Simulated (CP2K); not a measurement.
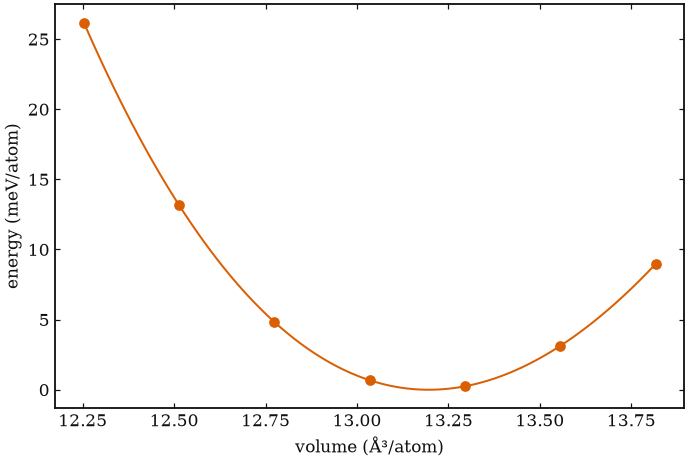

The figure shows the energy against volume.

Computed with CP2K 2026.2: DFT in Gaussian orbitals with a plane-wave density, no spin polarisation; energies at scaled volumes of the given cell, shape and fractions fixed, counted from the fit's minimum, third-order Birch-Murnaghan fit. Level: PBEsol.

Q: For which of these solids was it computed?
A. CdF₂, Fm-3m (No. 225)
B. Al, P6_3/mmc (No. 194)
C. NbAl₃, I4/mmm (No. 139)

A: A, CdF₂: energy from 0.25 meV/atom to 26.18 meV/atom, V0 13.2 Å³/atom, B0 108 GPa. The others give: NbAl₃, energy from 0.26 meV/atom to 31.51 meV/atom, V0 15.88 Å³/atom, B0 130 GPa; Al, energy from 0.00 meV/atom to 15.82 meV/atom, V0 16.66 Å³/atom, B0 77.9 GPa.

For Al, limits of the calculation: the atomic fractions, and in a volume scan the shape, are frozen while scaling, which makes layered, chain and framework solids too stiff.

For NbAl₃, limits of the calculation: the atomic fractions, and in a volume scan the shape, are frozen while scaling, which makes layered, chain and framework solids too stiff.

Time and hardware: 3 timed runs behind this (PBEsol equation of state; inputs of 2 to 4 atoms) took 4.5 to 14 min of wall time each, on 1 to 3 threads of Arm Neoverse V1 or Intel Xeon Platinum 8488C (Sapphire Rapids). The hosts were shared with other jobs, which can slow a run.
